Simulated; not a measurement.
# What a change does: single-point calculation on CuO

System: CuO (4 atoms in the cell).
Method of run A: Kohn-Sham DFT of a periodic cell, PBE, built-in PAW, no spin polarisation.

The structure derives from a Materials Project entry. Text and figures count atoms from 1; the logs count them from 0 in places.

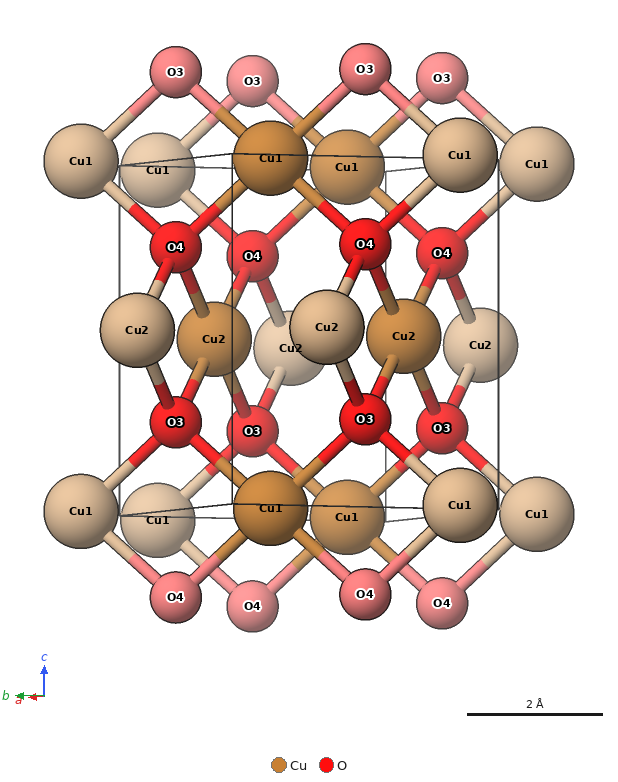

**Figure 1.** The structure (ball-and-stick view of the cell 2 times as large as that of the calculation, set on its symmetry axes, seen at an oblique angle; neighbours outside the cell are drawn fainter; atoms are numbered from 1 in the order of the input).

## The input, run A
```yaml
crystal:
  lattice:
    - [2.0171679519, -2.1818894341, 0.0]
    - [2.0171679519, 2.1818894341, 0.0]
    - [0.0, 0.0, 5.2237769386]
  atoms:
    - { symbol: Cu, position: [0.5, 0.0, 0.0] }
    - { symbol: Cu, position: [0.0, 0.5, 0.5] }
    - { symbol: O, position: [0.5, 0.5, 0.25] }
    - { symbol: O, position: [0.5, 0.5, 0.75] }
hamiltonian:
  xc: pbe
  pseudopotentials: { kind: paw }
kpoints:
  mp_grid: { grid: [9, 9, 5] }
scf:
  occupations: { method: fermi_dirac, width: 0.05 }
output:
  forces: true
  stress: true
  eigenvalues: true
  write_density: true
  write_potential: true
  elf: true
  volumetric_format: npy
```

Launched with:
```bash
dft run input.yaml --threads 2 --pin off --max-ram 5632MiB --backend cpu --events-out ev --progress --plain --runs-dir out
```

Hardware: 2 threads of Arm Neoverse V2, 24 GiB of memory available, shared host.

## Output, shortened to warnings, some set-up lines, iterations and results (run A)
```
Basis set: ecut = 420 eV, 885 PW (Γ), exchange–correlation on 40×40×72 points (8 copies of the dense FFT grid, shifted against one another)
Symmetry: 8 space group operations
k-points: 75 of 405
Initial density: superposition of atomic densities (neutral atoms: chi_scale 0, normalization atom), corrected by the library's trained network
[...]
SCF iter   1: F=—  HF=-14382.547708 eV  |F-HF|=—  |Δ(HF+E_count)|=         —  Δρ=5.95e-3  dr2=5.15e-3  ethr=1.77e-3  ⟨swp⟩=5.6  Hψ=8114  notcnv=0
SCF iter   2: F=—  HF=-14382.546952 eV  |F-HF|=—  |Δ(HF+E_count)|=   7.56e-4  Δρ=1.52e-3  dr2=3.88e-4  ethr=1.03e-5  ⟨swp⟩=2.0  Hψ=4026  notcnv=0
SCF iter   3: F=—  HF=-14382.546868 eV  |F-HF|=—  |Δ(HF+E_count)|=   8.41e-5  Δρ=3.88e-4  dr2=5.17e-5  ethr=7.76e-7  ⟨swp⟩=2.2  Hψ=3438  notcnv=0
SCF iter   4: F=—  HF=-14382.546758 eV  |F-HF|=—  |Δ(HF+E_count)|=   1.10e-4  Δρ=5.81e-4  dr2=8.83e-5  ethr=1.03e-7  ⟨swp⟩=2.0  Hψ=4129  notcnv=0
SCF iter   5: F=—  HF=-14382.546735 eV  |F-HF|=—  |Δ(HF+E_count)|=   2.24e-5  Δρ=1.36e-4  dr2=4.58e-6  ethr=1.03e-7  ⟨swp⟩=2.1  Hψ=3264  notcnv=0
SCF iter   6: F=—  HF=-14382.546734 eV  |F-HF|=—  |Δ(HF+E_count)|=   8.36e-7  Δρ=3.98e-5  dr2=4.80e-7  ethr=9.15e-9  ⟨swp⟩=2.7  Hψ=3766  notcnv=0
SCF iter   7: F=-14382.546734 eV  HF=-14382.546734 eV  |F-HF|=9.89e-9  |Δ(HF+E_count)|=   7.79e-8  Δρ=5.83e-6  dr2=9.96e-9  ethr=2.00e-10  ⟨swp⟩=7.1  Hψ=13213  notcnv=0
SCF 1 converged in 7 iterations: F = -14382.546734 eV  dr2 = 9.96e-9
SCF converged after 7 iterations
Free energy (F): -14382.546734 eV
Harris-Foulkes:  -14382.546734 eV  (|F-HF|=9.89e-9)
Internal energy: -14382.526932 eV  (E = F + TS)
E sigma→0 (E₀):  -14382.536833 eV
Entropy (-TS):   -0.019803 eV (-4.951 meV/atom)
Fermi energy:    10.162039 eV
--- Per-component energies (eV) ---
  E_band       = -952.489614
  E_kinetic    = 939.339729
  E_local      = -10279.877365  (includes V_loc(G=0)·N_el)
  E_nonlocal   = 876.633401
  E_hartree    = 4446.685827
  E_xc         = -322.534531
  E_vxc        = -413.872901  (∫ρ·V_xc dr)
  E_paw        = -3638.156838  (= ΣΔE_a)
  E_vpaw       = -968.078469  (= ΣTr[D̂ρ^β])
  E_aug_tail   = 0.005644  (compensation charges beyond the density's cutoff)
  E_ewald      = -6404.622798
  E_smearing   = -0.019803  (= −TS)
  E_closure    = 0.000000  (closes the sum)
  Σ components = -14382.546734   (vs F -14382.546734, Δ=0.00e0)
--- Forces (eV/Å), atoms counted from 1 ---
  atom   1  Cu     0.00000000    -0.00000000    -0.00000000
  atom   2  Cu     0.00000000     0.00000000     0.00000000
  atom   3  O      0.00000000     0.00000000    -0.00000000
  atom   4  O     -0.00000000     0.00000000     0.00000000
  max |Σ_I F_I| component: 1.45e-28 eV/Å
--- Stress (GPa, compression-positive) ---
       -2.587496      -0.000000       0.000000
       -0.000000      -4.186433      -0.000000
        0.000000      -0.000000      -5.969113
  P = ⅓ Tr σ = -4.2477 GPa (-42.477 kbar)
```

For run B the input was changed thus:
```diff
-    - [2.0171679519, -2.1818894341, 0.0]
-    - [2.0171679519, 2.1818894341, 0.0]
-    - [0.0, 0.0, 5.2237769386]
+    - [1.9640597285, -2.1244444051, 0.0]
+    - [1.9640597285, 2.1244444051, 0.0]
+    - [0.0, 0.0, 5.0862447552]
```

Predict how the results change.

With the same functional and potentials, run B lies 9.2 meV per atom higher. The pressure goes from −4.25 to 8.53 GPa. The volume per atom goes from 11.50 to 10.61 Å³. The cell is scaled evenly with the atoms at fixed fractional positions, so −ΔP/Δ ln V estimates the bulk modulus midway between the two volumes: about 160 GPa. The number of SCF iterations is the same. The plane waves at Γ go from 885 to 825.

## Output, shortened to warnings, some set-up lines, iterations and results (run B)
```
Basis set: ecut = 420 eV, 825 PW (Γ), exchange–correlation on 40×40×72 points (8 copies of the dense FFT grid, shifted against one another)
Symmetry: 8 space group operations
k-points: 75 of 405
Initial density: superposition of atomic densities (neutral atoms: chi_scale 0, normalization atom), corrected by the library's trained network
[...]
SCF iter   1: F=—  HF=-14382.510538 eV  |F-HF|=—  |Δ(HF+E_count)|=         —  Δρ=5.66e-3  dr2=3.94e-3  ethr=1.77e-3  ⟨swp⟩=5.7  Hψ=8021  notcnv=0
SCF iter   2: F=—  HF=-14382.510265 eV  |F-HF|=—  |Δ(HF+E_count)|=   2.73e-4  Δρ=1.38e-3  dr2=2.81e-4  ethr=7.89e-6  ⟨swp⟩=2.0  Hψ=4045  notcnv=0
SCF iter   3: F=—  HF=-14382.510202 eV  |F-HF|=—  |Δ(HF+E_count)|=   6.34e-5  Δρ=4.21e-4  dr2=4.34e-5  ethr=5.63e-7  ⟨swp⟩=2.0  Hψ=3523  notcnv=0
SCF iter   4: F=—  HF=-14382.510068 eV  |F-HF|=—  |Δ(HF+E_count)|=   1.34e-4  Δρ=4.09e-4  dr2=4.26e-5  ethr=8.69e-8  ⟨swp⟩=2.0  Hψ=4130  notcnv=0
SCF iter   5: F=—  HF=-14382.510060 eV  |F-HF|=—  |Δ(HF+E_count)|=   7.93e-6  Δρ=2.08e-4  dr2=1.06e-5  ethr=8.53e-8  ⟨swp⟩=1.1  Hψ=2255  notcnv=0
SCF iter   6: F=—  HF=-14382.510058 eV  |F-HF|=—  |Δ(HF+E_count)|=   2.27e-6  Δρ=5.75e-5  dr2=8.10e-7  ethr=2.12e-8  ⟨swp⟩=2.1  Hψ=2875  notcnv=0
SCF iter   7: F=-14382.510058 eV  HF=-14382.510058 eV  |F-HF|=2.68e-8  |Δ(HF+E_count)|=   1.34e-7  Δρ=1.02e-5  dr2=2.74e-8  ethr=2.00e-10  ⟨swp⟩=6.0  Hψ=14036  notcnv=0
SCF 1 converged in 7 iterations: F = -14382.510058 eV  dr2 = 2.74e-8
SCF converged after 7 iterations
Free energy (F): -14382.510058 eV
Harris-Foulkes:  -14382.510058 eV  (|F-HF|=2.68e-8)
Internal energy: -14382.490929 eV  (E = F + TS)
E sigma→0 (E₀):  -14382.500494 eV
Entropy (-TS):   -0.019129 eV (-4.782 meV/atom)
Fermi energy:    11.673815 eV
--- Per-component energies (eV) ---
  E_band       = -895.225334
  E_kinetic    = 944.014565
  E_local      = -9992.807396  (includes V_loc(G=0)·N_el)
  E_nonlocal   = 875.519724
  E_hartree    = 4329.627195
  E_xc         = -324.461652
  E_vxc        = -416.540450  (∫ρ·V_xc dr)
  E_paw        = -3636.584813  (= ΣΔE_a)
  E_vpaw       = -964.653794  (= ΣTr[D̂ρ^β])
  E_aug_tail   = 0.005404  (compensation charges beyond the density's cutoff)
  E_ewald      = -6577.803956
  E_smearing   = -0.019129  (= −TS)
  E_closure    = 0.000000  (closes the sum)
  Σ components = -14382.510058   (vs F -14382.510058, Δ=0.00e0)
--- Forces (eV/Å), atoms counted from 1 ---
  atom   1  Cu     0.00000000     0.00000000     0.00000000
  atom   2  Cu     0.00000000     0.00000000     0.00000000
  atom   3  O      0.00000000     0.00000000     0.00000000
  atom   4  O      0.00000000     0.00000000     0.00000000
  max |Σ_I F_I| component: 1.26e-29 eV/Å
--- Stress (GPa, compression-positive) ---
        8.025138       0.000000       0.000000
        0.000000       7.499424       0.000000
        0.000000       0.000000      10.068251
  P = ⅓ Tr σ = 8.5309 GPa (85.309 kbar)
```

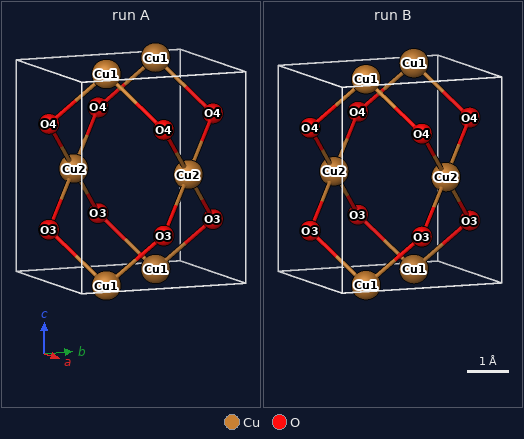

**Figure 2.** The two input geometries at one scale (ball-and-stick view of the cell 2 times as large as that of the calculation, set on its symmetry axes, seen slightly off an axis). The atoms keep their places relative to the cell (all moves are under 0.005 Å). Cell: a 4.034 → 3.928 Å (−2.6 %), b 4.364 → 4.249 Å (−2.6 %), c 5.224 → 5.086 Å (−2.6 %). Volume −7.7 %. Among the contacts that change: Cu1–O3 1.978 → 1.926 Å.

## The two runs side by side

| quantity | run A | run B |
| --- | --- | --- |
| outcome | converged | converged |
| free energy per atom (eV) | −3595.6367 | −3595.6275 |
| energy per atom, smearing taken to zero (eV) | −3595.6342 | −3595.6251 |
| gap on the mesh (eV) | 0.00 | 0.00 |
| pressure (GPa) | −4.25 | 8.53 |
| volume per atom (Å³) | 11.50 | 10.61 |
| largest force (eV/Å) | 0.000 | 0.000 |
| SCF iterations | 7 | 7 |
| irreducible k-points | 75 | 75 |
| plane waves at Γ | 885 | 825 |
| wall time (shared host) | 3 s | 2.8 s |

For both runs: The run has no spin polarisation, so a magnetic state may lie lower. For run B: The cell is under a pressure of 8.5 GPa at this level, so it is not at its volume of zero pressure.
